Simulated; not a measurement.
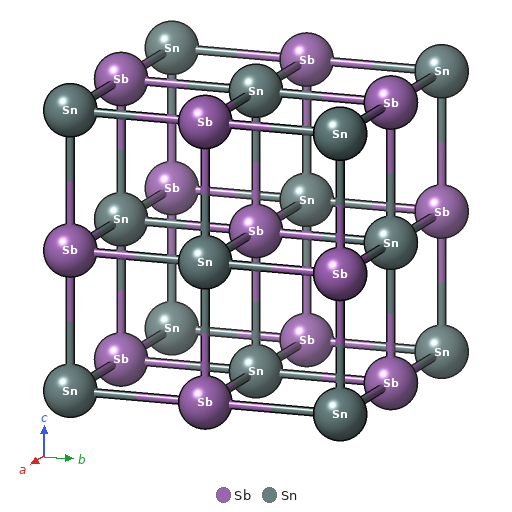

System: SnSb, space group Fm-3m (No. 225). The picture shows the conventional cell.

Structure:
```xyz
2
Lattice="0.0000 3.0650 3.0650 3.0650 0.0000 3.0650 3.0650 3.0650 0.0000" Properties=species:S:1:pos:R:3 pbc="T T T"
Sb    3.0650    3.0650    3.0650
Sn    0.0000    0.0000    0.0000
```

Method: all-electron LAPW DFT, collinear spins; energies at scaled volumes of the given cell, shape and fractions fixed, counted from the fit's minimum, third-order Birch-Murnaghan fit. Level: PBE, collinear spin.

```json
{"setting": "k mesh", "value": "8×8×8"}
{"setting": "occupations", "value": "Gaussian"}
{"setting": "smearing width", "value": "0.05 eV"}
{"setting": "potentials", "value": "all electron LAPW, inner shells corrected to Dirac's equation"}
{"setting": "fixed cell moment", "value": "0 μB"}
{"setting": "program settings", "value": "basis error eV/atom 0.002"}
```

What does the calculation give for the energy and pressure against volume? The volume takes the values 27.07, 27.64, 28.22, 28.79, 29.37, 29.95, 30.52 Å³/atom.

A third-order Birch–Murnaghan fit gives V0 = 29.63 Å³/atom, B0 = 50.6 GPa and B′ = 5.1. The energy is 42.12 meV/atom at volume 27.07 Å³/atom and 4.00 meV/atom at 30.52 Å³/atom; the lowest computed point is at volume 29.37 Å³/atom (0.36 meV/atom), in a single well. The pressure falls from 5.77 GPa at volume 27.07 Å³/atom to −1.38 GPa at 30.52 Å³/atom, and changes sign near 29.64 Å³/atom.

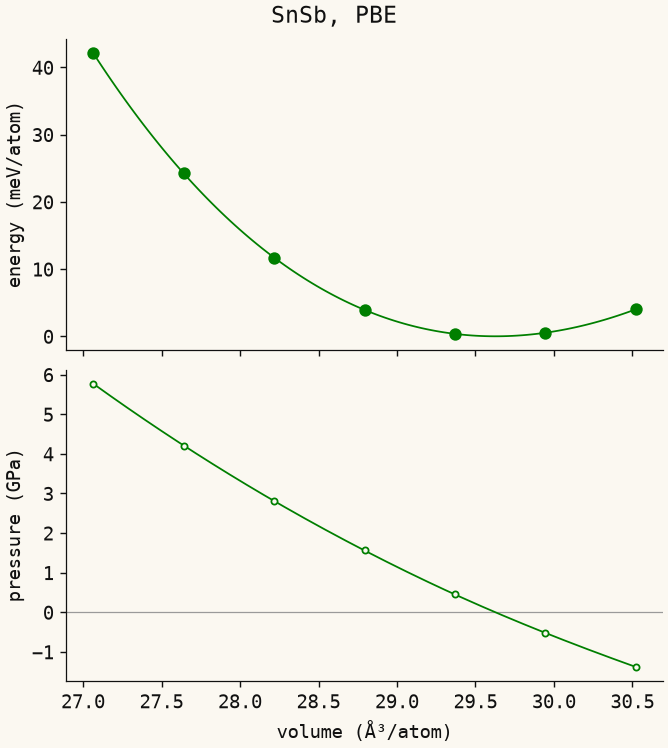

Time and hardware: the PBE equation of state behind this (2 atoms in its input) took 2.7 min (wall time) on one thread of Arm Neoverse V1. The host was shared, so the time is rough. The program was a development build.
